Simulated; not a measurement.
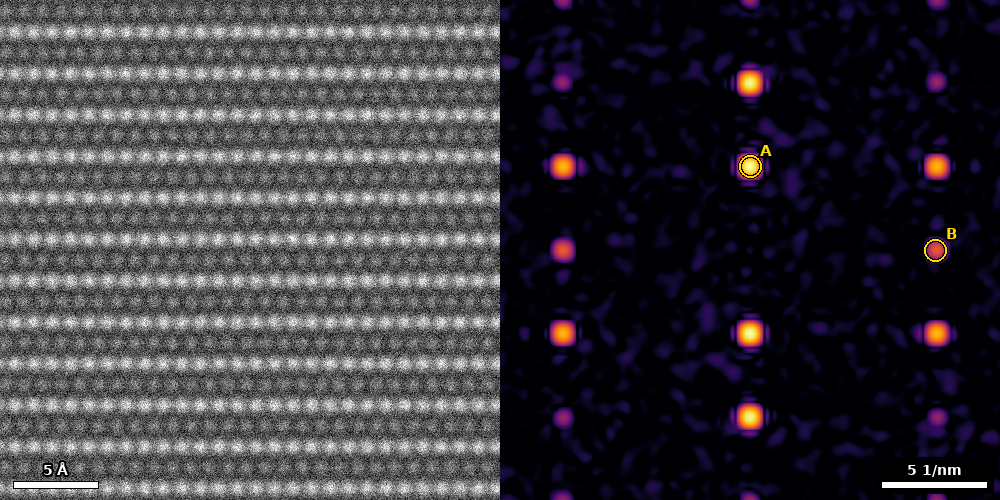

iDPC-like image of a crystal. Simulated as the projected potential of neutral atoms (B = 0.3 Å²) blurred by a 0.59 Å probe, the thin-sample limit of integrated differential phase contrast. The display is stretched by a gamma of 0.8; percentages refer to the linear signal. Shot noise was added.

The right panel is the modulus of the image's Fourier transform on a logarithmic scale.

> Which lattice spacings do the marked spots stand for, and what angle do A and B enclose?

A: 2.5 Å, B: 1.1 Å; A and B enclose about 90°.

The crystal is ZrO₂ (Fm-3m, No. 225) along [210]; the spots are (0 0 -2) and (2 -4 0). Atomic positions: coordinates from a relaxation (final pressure about 20 GPa) with DFT, PAW plane waves, r2scan.

The run behind this (3 atoms in its input) needed 18 s on 2 threads of Arm Neoverse V2. The host was shared with other jobs. The program was a development build.
